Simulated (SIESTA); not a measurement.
**Hf: 7 runs along one coordinate**

System: Hf (Fm-3m, 1 atom in the cell).
Method: Kohn-Sham DFT of a periodic cell, LDA, PseudoDojo 0.4 standard, converted to PSML, no spin polarisation (SIESTA 5.4.2).

The 7 runs differ only in the geometry, by an even scaling of the cell at fixed fractional positions. The structure derives from an entry of the Crystallography Open Database.

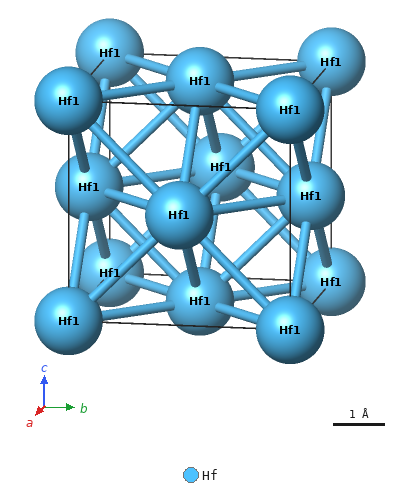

Figure 1. The structure of run 4 (ball-and-stick view of the cell 4 times as large as that of the calculation, set on its symmetry axes, seen slightly off an axis; atoms are numbered from 1 in the order of the input). An atom can appear more than once, as a periodic image.

## Input of run 4
```
SystemName                      Hf
SystemLabel                     Hf
NumberOfSpecies                 1
NumberOfAtoms                   1
%block ChemicalSpeciesLabel
  1  72 Hf
%endblock ChemicalSpeciesLabel

LatticeConstant                 1.0 Ang
%block LatticeVectors
     0.0000000000     2.2200000000     2.2200000000
     2.2200000000     0.0000000000     2.2200000000
     2.2200000000     2.2200000000     0.0000000000
%endblock LatticeVectors
AtomicCoordinatesFormat         Fractional
%block AtomicCoordinatesAndAtomicSpecies
     0.0000000000     0.0000000000     0.0000000000  1  Hf
%endblock AtomicCoordinatesAndAtomicSpecies

%block kgrid.MonkhorstPack
   10   0   0  0.0
    0  10   0  0.0
    0   0  10  0.0
%endblock kgrid.MonkhorstPack
XC.Functional                   LDA
XC.Authors                      PW92
PAO.BasisSize                   DZP
PAO.EnergyShift                 0.003 Ry
Mesh.Cutoff                     800 Ry
OccupationFunction              FD
ElectronicTemperature           0.05 eV
MaxSCFIterations                120
SCF.MustConverge                false
SCF.Mixer.Method                Pulay
SCF.Mixer.Weight                0.25
SCF.Mixer.History               8
SCF.DM.Tolerance                5.0e-05
SCF.H.Tolerance                 1.0e-03 eV
WriteForces                     true
Charge.Mulliken                 end
%block PAO.Basis
  Hf 5
  n=5 0 2
    3.241 0.000
  n=6 0 2
    8.098 0.000
  n=5 1 2
    3.929 0.000
  n=6 1 1
    8.098
  n=5 2 2
    7.811 0.000
%endblock PAO.Basis
```

Command:
```bash
siesta < Hf.fdf > Hf.out 2>&1
```

Run 3 differs from it as follows:
```diff
-     0.0000000000     2.2200000000     2.2200000000
-     2.2200000000     0.0000000000     2.2200000000
-     2.2200000000     2.2200000000     0.0000000000
+     0.0000000000     2.2051002222     2.2051002222
+     2.2051002222     0.0000000000     2.2051002222
+     2.2051002222     2.2051002222     0.0000000000
```

## Results, with one run withheld

| run | volume per atom (Å³) | free energy per atom, from the lowest run given (meV) | pressure (GPa) |
| --- | --- | --- | --- |
| 1 | 20.569 | 0.76 | 1.65 |
| 2 | 21.007 | 0.00 | −1.02 |
| 3 | 21.444 | ? | ? |
| 4 | 21.882 | 19.11 | −5.78 |
| 5 | 22.320 | 37.83 | −7.87 |
| 6 | 22.757 | 61.89 | −9.72 |
| 7 | 23.195 | 90.86 | −11.42 |

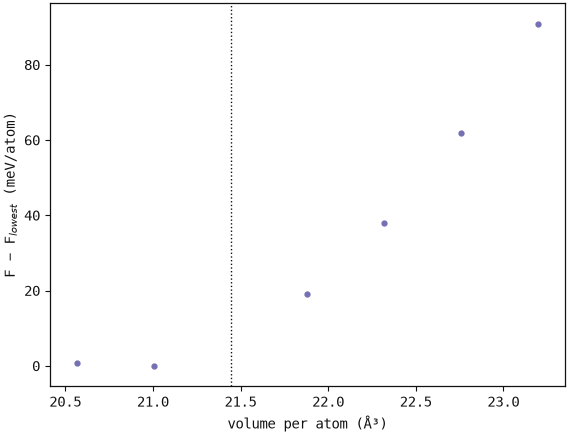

Figure 2. Free energy per atom of the runs given; the dotted line marks run 3.

Estimate the energy of run 3 from the others.

A cubic polynomial in V^(−2/3) (the Birch–Murnaghan form), fitted to the 6 runs given, misses them by at most 0.02 meV per atom. With x = V^(−2/3) − 0.12767 Å⁻², it reads F = 20.566 − 9633 x + 1.1063e+06 x² − 2.2377e+06 x³ (meV per atom). At run 3 it gives 6.31 meV per atom, and the run itself gives 6.30. The slope of the fit gives a pressure −dF/dV of −3.54 GPa there, and the run prints −3.56 GPa. The fit has its minimum at 20.832 Å³ per atom, where V d²F/dV² gives 128 GPa: the bulk modulus at this level, since symmetry fixes the shape and the positions.

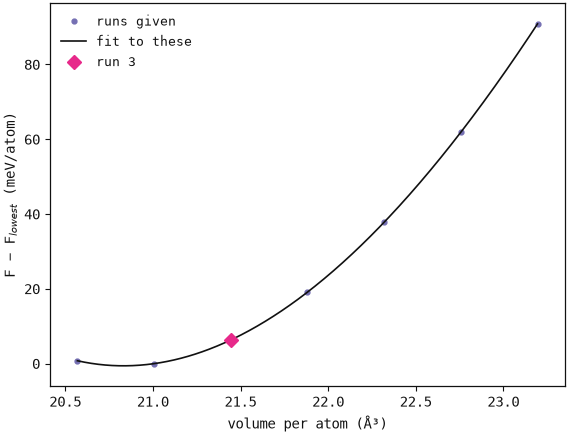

Figure 3. The fit and the withheld run.

## Some lines of the output (run 3)
```
[...]
outcell: Cell volume (Ang**3)        :     21.4445
stepf: Fermi-Dirac step function
siesta: Etot    =     -1535.472011
siesta: FreeEng =     -1535.484054
        iscf     Eharris(eV)        E_KS(eV)     FreeEng(eV)     dDmax    Ef(eV) dHmax(eV)
siesta: E_KS(eV) =            -1535.6617
siesta: E_KS - E_eggbox =     -1535.6617
siesta: Etot    =     -1535.661724
siesta: FreeEng =     -1535.671997
siesta:         Fermi =      -4.961648
siesta: Cell volume =         21.444454 Ang**3
    Orbital volume contribution        =           1.528071 eV
```

Notes: Points of doubt noted for this run: mulliken charges mean little with such far-reaching orbitals. Spin–orbit coupling is left out, which matters for Hf. With a small basis of atomic orbitals these values can differ much from converged plane-wave results.

Time and hardware: 7 timed runs behind this (LDA single point) took 58 to 76 s of wall time each (median 69 s), on one thread of AMD EPYC 7R43 (Zen 3). Launch command of the longest: `siesta Hf.fdf > Hf.out 2>&1`. The hosts were shared with other jobs.
